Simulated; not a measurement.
**AlGaN2: a failed or faulty run and its cure**

System: AlGaN2 (8 atoms in the cell, total charge +6).
Method of run 1: DFT, LDA, plane waves, PAW, no spin polarisation.

The structure derives from a Materials Project entry. Some settings of this run were made unusual or wrong on purpose. Text and figures count atoms from 1; the logs count them from 0 in places.

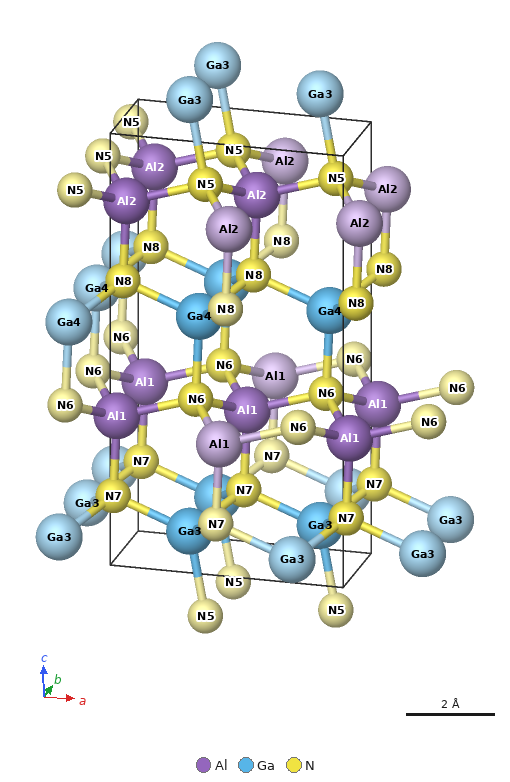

The input geometry (ball-and-stick view of the cell 2 times as large as that of the calculation, set on its symmetry axes, seen slightly off an axis; neighbours outside the cell are drawn fainter; atoms are numbered from 1 in the order of the input). Near neighbours in the crystal (not all of them lie inside the picture): Al has 4 N at 1.89 to 1.90 Å; Ga has 4 N at 1.93 to 2.02 Å; N has 3 Al at 1.90 Å and 1 Ga at 1.96 to 2.02 Å; N has 1 Al at 1.89 Å and 3 Ga at 1.93 Å.

The input, run 1:
```yaml
crystal:
  lattice:
    - [-3.1452826441, 0.0, 0.0]
    - [-1.5726413221, -2.7238946718, 0.0]
    - [-0.3930030664, -0.2269004262, 10.19378746]
  atoms:
    - { symbol: Al, position: [-0.028936911, -0.028936911, 0.347381885] }
    - { symbol: Al, position: [-0.070586911, -0.070586911, 0.847381885] }
    - { symbol: Ga, position: [0.6586417858, 0.6586417858, 0.096337105] }
    - { symbol: Ga, position: [0.6169917858, 0.6169917858, 0.596337105] }
    - { symbol: "N", position: [0.5913924701, 0.5913924701, 0.90365182] }
    - { symbol: "N", position: [0.6330424701, 0.6330424701, 0.40365182] }
    - { symbol: "N", position: [-0.0134803719, -0.0134803719, 0.161829195] }
    - { symbol: "N", position: [-0.0551303719, -0.0551303719, 0.661829195] }
basis:
  ecutwfc: 420
kpoints:
  mp_grid: { grid: [8, 8, 3] }
hamiltonian:
  xc: lda
scf:
  occupations: { method: gaussian, width: 0.05 }
  max_iter: 100
output:
  forces: true
  eigenvalues: true
  stress: true
total_charge: 6
```

Launched with:
```bash
dft run input.yaml --threads 2 --pin off --max-ram 5120MiB --backend cpu --events-out ev --progress --plain --runs-dir out
```

Hardware: 2 threads of AMD EPYC (Zen 3), 32 GiB of memory available, shared host.

Output, shortened to warnings, some set-up lines, iterations and results (run 1):
```
Basis set: ecut = 420 eV, 1685 PW (Γ)
Symmetry: 2 space group operations
k-points: 57 of 192 (time reversal used)
Initial density: superposition of atomic densities (neutral atoms scaled as one to the charged cell's electrons: chi_scale 0, normalization atom), corrected by the library's trained network
[...]
SCF iter   1: F=—  HF=-10029.801498 eV  |F-HF|=—  |Δ(HF+E_count)|=         —  Δρ=3.62e-1  dr2=1.63e2  ethr=1.77e-3  ⟨swp⟩=5.8  Hψ=8290  notcnv=0  defer=25
SCF iter   2: F=—  HF=-9997.581887 eV  |F-HF|=—  |Δ(HF+E_count)|=    3.22e1  Δρ=1.72e-1  dr2=5.39e1  ethr=1.77e-3  ⟨swp⟩=3.7  Hψ=5625  notcnv=0  defer=139
SCF iter   3: F=—  HF=-9987.735188 eV  |F-HF|=—  |Δ(HF+E_count)|=    9.85e0  Δρ=1.70e-1  dr2=4.12e1  ethr=1.77e-3  ⟨swp⟩=4.7  Hψ=5718  notcnv=0  defer=131
SCF iter   4: F=—  HF=-9983.929057 eV  |F-HF|=—  |Δ(HF+E_count)|=    3.81e0  Δρ=4.84e-2  dr2=3.17e0  ethr=1.77e-3  ⟨swp⟩=3.7  Hψ=4086  notcnv=0  defer=131
SCF iter   5: F=—  HF=-9983.454214 eV  |F-HF|=—  |Δ(HF+E_count)|=   4.75e-1  Δρ=1.71e-2  dr2=9.01e-1  ethr=1.77e-3  ⟨swp⟩=4.5  Hψ=3855  notcnv=0  defer=131
[... 5 lines ...]
SCF iter  11: F=—  HF=-9983.310588 eV  |F-HF|=—  |Δ(HF+E_count)|=   3.81e-5  Δρ=1.62e-4  dr2=3.76e-5  ethr=1.14e-6  ⟨swp⟩=2.1  Hψ=1986  notcnv=0  defer=129
SCF iter  12: F=—  HF=-9983.310587 eV  |F-HF|=—  |Δ(HF+E_count)|=   1.48e-6  Δρ=7.70e-5  dr2=5.83e-6  ethr=8.17e-8  ⟨swp⟩=2.0  Hψ=2724  notcnv=0  defer=129
SCF iter  13: F=—  HF=-9983.310584 eV  |F-HF|=—  |Δ(HF+E_count)|=   2.51e-6  Δρ=2.11e-5  dr2=4.73e-7  ethr=1.27e-8  ⟨swp⟩=2.2  Hψ=2540  notcnv=0  defer=129
SCF iter  14: F=-9983.310584 eV  HF=-9983.310584 eV  |F-HF|=1.99e-8  |Δ(HF+E_count)|=   2.34e-8  Δρ=7.67e-6  dr2=6.73e-8  ethr=2.17e-10  ⟨swp⟩=13.0  Hψ=10631  notcnv=0
SCF 1 converged in 14 iterations: F = -9983.310584 eV  dr2 = 6.73e-8
SCF converged after 14 iterations
Free energy (F): -9983.310584 eV
Harris-Foulkes:  -9983.310584 eV  (|F-HF|=1.99e-8)
Internal energy: -9983.298600 eV  (E = F + TS)
E sigma→0 (E₀):  -9983.304592 eV
Entropy (-TS):   -0.011984 eV (-1.498 meV/atom)
Fermi energy:    5.487812 eV
--- Per-component energies (eV) ---
  E_band       = -82.971678
  E_kinetic    = 703.996141
  E_local      = -5062.114105  (includes V_loc(G=0)·N_el)
  E_nonlocal   = 1053.710772
  E_hartree    = 2267.891743
  E_xc         = -388.397100
  E_vxc        = -395.313134  (∫ρ·V_xc dr)
  E_paw        = -5181.922530  (= ΣΔE_a)
  E_vpaw       = -919.027998  (= ΣTr[D̂ρ^β])
  E_aug_tail   = 0.000151  (compensation charges beyond the density's cutoff)
  E_ewald      = -3380.352241
  E_core_change = 3.888569  (= ΣΔE_core)
  E_smearing   = -0.011984  (= −TS)
  E_closure    = -0.000000  (closes the sum)
  E_deformation_potential = 105.780941  (in the stress; not in F)
  Σ components = -9983.310584   (vs F -9983.310584, Δ=0.00e0)
--- Forces (eV/Å), atoms counted from 1 ---
  atom   1  Al    -0.04941134    -0.02852765     0.60726807
  atom   2  Al    -0.27428548    -0.15835880     0.53855951
  atom   3  Ga    -0.01546832    -0.00893064    -0.30742797
  atom   4  Ga     0.00333742     0.00192686    -0.30362388
  atom   5  N      0.10815084     0.06244092     0.94953637
  atom   6  N     -0.01698208    -0.00980461     0.75898948
  atom   7  N      0.16578741     0.09571740    -1.22018490
  atom   8  N      0.07887413     0.04553800    -1.02318233
  max |Σ_I F_I| component: 6.57e-5 eV/Å
--- Stress (GPa, compression-positive) ---
       57.802246       0.633322       0.356078
        0.633322      57.070948       0.205581
        0.356078       0.205582      50.816631
  P = ⅓ Tr σ = 55.2299 GPa (552.299 kbar)
```

### What went wrong, and how is the input to be mended?

A setting was made wrong on purpose: a charge that the system can't hold (`total_charge`). So large a charge makes the cell unphysical, and its energy depends on the uniform background. The program still converged; that alone doesn't make its numbers results for the intended system.

A run of the same system that converges differs from this input as follows (lines with − go, lines with + come):
```diff
-  max_iter: 100
-total_charge: 6
```

Output, shortened to warnings, some set-up lines, iterations and results (run 2):
```
Basis set: ecut = 420 eV, 1685 PW (Γ)
Symmetry: 2 space group operations
k-points: 57 of 192 (time reversal used)
Initial density: superposition of atomic densities (neutral atoms: chi_scale 0, normalization atom), corrected by the library's trained network
[...]
SCF iter   1: F=—  HF=-9943.649633 eV  |F-HF|=—  |Δ(HF+E_count)|=         —  Δρ=1.19e-2  dr2=1.33e-1  ethr=1.77e-3  ⟨swp⟩=6.4  Hψ=8577  notcnv=0  defer=6
SCF iter   2: F=—  HF=-9943.616839 eV  |F-HF|=—  |Δ(HF+E_count)|=   3.28e-2  Δρ=4.77e-3  dr2=2.42e-2  ethr=2.56e-4  ⟨swp⟩=2.0  Hψ=2690  notcnv=0  defer=169
SCF iter   3: F=—  HF=-9943.610079 eV  |F-HF|=—  |Δ(HF+E_count)|=   6.76e-3  Δρ=1.32e-3  dr2=1.31e-3  ethr=4.65e-5  ⟨swp⟩=2.0  Hψ=2704  notcnv=0  defer=112
SCF iter   4: F=—  HF=-9943.609600 eV  |F-HF|=—  |Δ(HF+E_count)|=   4.78e-4  Δρ=4.34e-4  dr2=3.40e-4  ethr=2.53e-6  ⟨swp⟩=2.1  Hψ=2688  notcnv=0  defer=112
SCF iter   5: F=—  HF=-9943.609419 eV  |F-HF|=—  |Δ(HF+E_count)|=   1.81e-4  Δρ=1.56e-4  dr2=3.73e-5  ethr=6.54e-7  ⟨swp⟩=2.0  Hψ=3218  notcnv=0  defer=112
SCF iter   6: F=—  HF=-9943.609408 eV  |F-HF|=—  |Δ(HF+E_count)|=   1.10e-5  Δρ=5.03e-5  dr2=2.75e-6  ethr=7.17e-8  ⟨swp⟩=2.1  Hψ=2497  notcnv=0  defer=112
SCF iter   7: F=-9943.609407 eV  HF=-9943.609407 eV  |F-HF|=2.44e-8  |Δ(HF+E_count)|=   9.32e-7  Δρ=9.19e-6  dr2=7.42e-8  ethr=1.92e-10  ⟨swp⟩=8.0  Hψ=9176  notcnv=0
SCF 1 converged in 7 iterations: F = -9943.609407 eV  dr2 = 7.42e-8
SCF converged after 7 iterations
Free energy (F): -9943.609407 eV
Harris-Foulkes:  -9943.609407 eV  (|F-HF|=2.44e-8)
Internal energy: -9943.609407 eV  (E = F + TS)
E sigma→0 (E₀):  -9943.609407 eV
Fermi energy:    9.622334 eV
--- Per-component energies (eV) ---
  E_band       = -14.220989
  E_kinetic    = 810.413407
  E_local      = -5113.965509  (includes V_loc(G=0)·N_el)
  E_nonlocal   = 1070.000989
  E_hartree    = 2316.845160
  E_xc         = -456.397742
  E_vxc        = -483.014391  (∫ρ·V_xc dr)
  E_paw        = -5194.042248  (= ΣΔE_a)
  E_vpaw       = -931.340404  (= ΣTr[D̂ρ^β])
  E_aug_tail   = 0.000208  (compensation charges beyond the density's cutoff)
  E_ewald      = -3380.352241
  E_core_change = 3.888569  (= ΣΔE_core)
  E_smearing   = -0.000000  (= −TS)
  E_closure    = 0.000000  (closes the sum)
  Σ components = -9943.609407   (vs F -9943.609407, Δ=0.00e0)
--- Forces (eV/Å), atoms counted from 1 ---
  atom   1  Al     0.02798590     0.01615767     0.08124402
  atom   2  Al    -0.14472676    -0.08355803    -0.08096153
  atom   3  Ga     0.60639136     0.35010021    -0.14121068
  atom   4  Ga    -0.01278858    -0.00738349     0.05820514
  atom   5  N     -0.56252330    -0.32477298     0.37567905
  atom   6  N     -0.00268808    -0.00155197     0.09907899
  atom   7  N      0.10871731     0.06276797    -0.16702646
  atom   8  N     -0.02034262    -0.01174482    -0.22490142
  max |Σ_I F_I| component: 1.07e-4 eV/Å
--- Stress (GPa, compression-positive) ---
       -6.173316      -0.888715       3.206879
       -0.888715      -5.147117       1.851493
        3.206879       1.851492      -4.924843
  P = ⅓ Tr σ = -5.4151 GPa (-54.151 kbar)
```

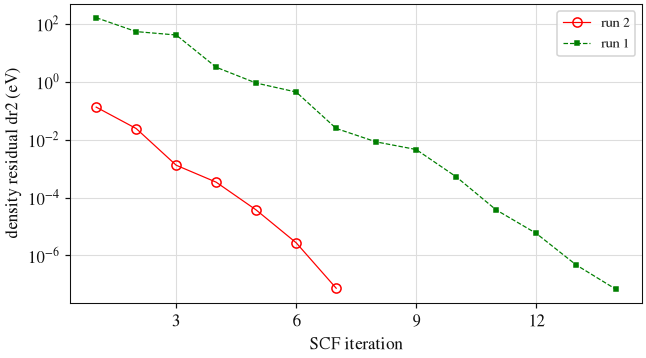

Convergence of the two runs: density residual dr2 against the SCF iteration. Run 2 takes 7 iterations in all, and run 1 takes 14.

The two runs side by side:

| quantity | run 1 | run 2 |
| --- | --- | --- |
| outcome | converged | converged |
| free energy per atom (eV) | −1247.9138 | −1242.9512 |
| energy per atom, smearing taken to zero (eV) | −1247.9131 | −1242.9512 |
| gap on the mesh (eV) | 0.00 | 2.81 |
| pressure (GPa) | 55.23 | −5.42 |
| largest force (eV/Å) | 1.235 | 0.750 |
| SCF iterations | 14 | 7 |
| irreducible k-points | 57 | 57 |
| plane waves at Γ | 1685 | 1685 |
| wall time (shared host) | 11 s | 7.7 s |

The total energies belong to different systems, so their difference says nothing on which is more stable or more accurate. A gap of 2.81 eV opens on the mesh, where run 1 has none. The pressure goes from 55.23 to −5.42 GPa. The largest force goes from 1.235 to 0.750 eV/Å. A charged cell is computed with a uniform neutralising background, so its energy and pressure depend on the cell and aren't those of a real crystal. The SCF takes 7 iterations against 14. On the same kind of shared host run 2 took about 0.7 times as long.

Notes on run 2: The cell is under a tension of 5.4 GPa at this level, so it is not at its volume of zero pressure.
